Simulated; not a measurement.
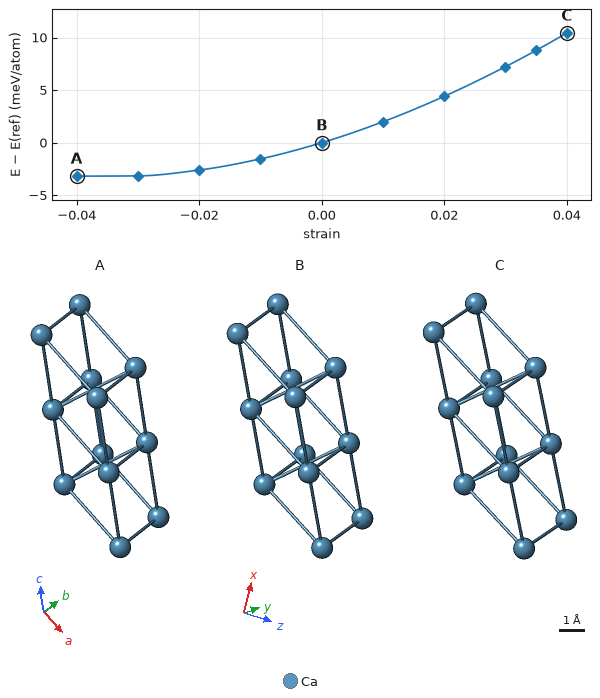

Energy scan for a crystal of Ca (Im-3m), in which the cell is strained along z alone, with the atoms kept at their fractional coordinates. x, y and z are the Cartesian axes of the input. The lettered frames are marked on the plot. The picture is a ball-and-stick view of the cell of the calculation, repeated 1 × 1 × 2 with one cell outlined, seen slightly off an axis.

Computed with DFT r2SCAN, scalar-relativistic, plane waves, PAW. Settings: plane-wave cutoff 500 eV; k-point mesh 16 × 16 × 16; occupations gaussian; smearing width 0.15 eV; no spin polarisation. Energies (free energies at the smearing named) are counted from the cell as listed in its source, which wasn't relaxed.

Read off the main features of the energy profile.

Of the computed points the lowest is at the strain −0.04, −3.2 meV/atom. The end points stand at −3.2 meV/atom (−0.04) and 10.4 meV/atom (0.04). The unrelaxed reference is under a pressure of −0.6 GPa, which tilts the curve. The distortion takes the space group from Im-3m to I4/mmm. At the strain −0.04 the cell of the drawing goes a 3.880 → 3.829 Å, b 3.880 → 3.829 Å, c 3.880 → 3.829 Å, α 109.5° → 108.4°, β 109.5° → 108.4°, γ 109.5° → 111.7°.

Cost: 10 of the runs behind this (r2SCAN single point) took 10 to 24 s of wall time each (median 18 s), on one thread of Arm Neoverse V1. Launch command: `dft run input.yaml --threads 1 --pin off --max-ram 2560MiB --backend cpu --events-out ev --progress --plain --runs-dir out`. The hosts were shared, so the times are rough. The program was a development build.
